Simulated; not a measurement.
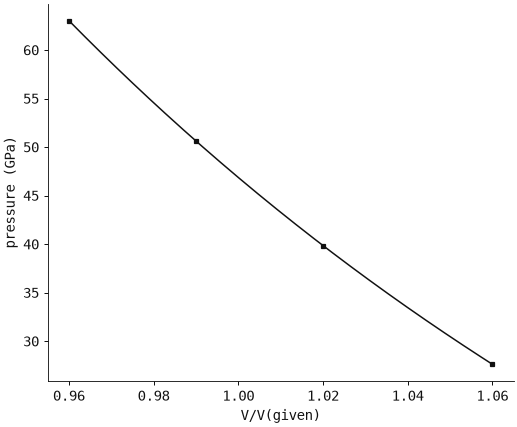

The plot gives the computed pressure against V/V(given) for AgB₂, space group P6/mmm (No. 191).

Structure:
```
CELL_PARAMETERS angstrom
3.00000 0.00000 0.00000
-1.50000 2.59810 0.00000
0.00000 0.00000 3.24000
ATOMIC_POSITIONS crystal
Ag 0.00000 0.00000 0.00000
B 0.33333 0.66667 0.50000
B 0.66667 0.33333 0.50000
```

Method: periodic Kohn-Sham DFT of a crystal at fixed atoms, scaled to the stated factor times the given cell; pressure positive in compression. Level: PBEsol.

```json
{"setting": "method", "value": "frozen-core PAW"}
{"setting": "relativity", "value": "scalar"}
{"setting": "k mesh", "value": "16×16×13"}
{"setting": "occupations", "value": "Fermi–Dirac"}
{"setting": "smearing width", "value": "0.05 eV"}
{"setting": "wave cutoff", "value": "420 eV"}
{"setting": "PAW set", "value": "soft_2"}
```

V(given) is 8.42 Å³/atom.

From this curve and the settings, what does the calculation give for the largest field gradient Vzz at the same points?

The largest field gradient Vzz rises from −7.517 1e21 V/m² at V/V(given) 0.96 to −6.861 1e21 V/m² at 1.06.

| V/V(given) | largest field gradient Vzz (1e21 V/m²) |
| --- | --- |
| 0.96 | −7.517 |
| 0.99 | −7.309 |
| 1.02 | −7.110 |
| 1.06 | −6.861 |

Caveats: PAW files made with PBE; field gradient without spin-orbit coupling on heavy atoms; no gap: field gradients move with the k mesh; the volumes run don't bracket the minimum of the energy, so any equilibrium value is extrapolated; the atomic fractions, and in a volume scan the shape, are frozen while scaling, which makes layered, chain and framework solids too stiff.

Time and hardware: 4 timed runs behind this (inputs of 3 atoms) needed 5.1 to 6.8 s of wall time each, on one thread of Arm Neoverse V2. Launch command: `dft run input.yaml --threads 1 --pin off --max-ram 4096MiB --backend cpu --events-out ev --progress --plain --runs-dir out`. The hosts were shared with other jobs. The program was a development build.
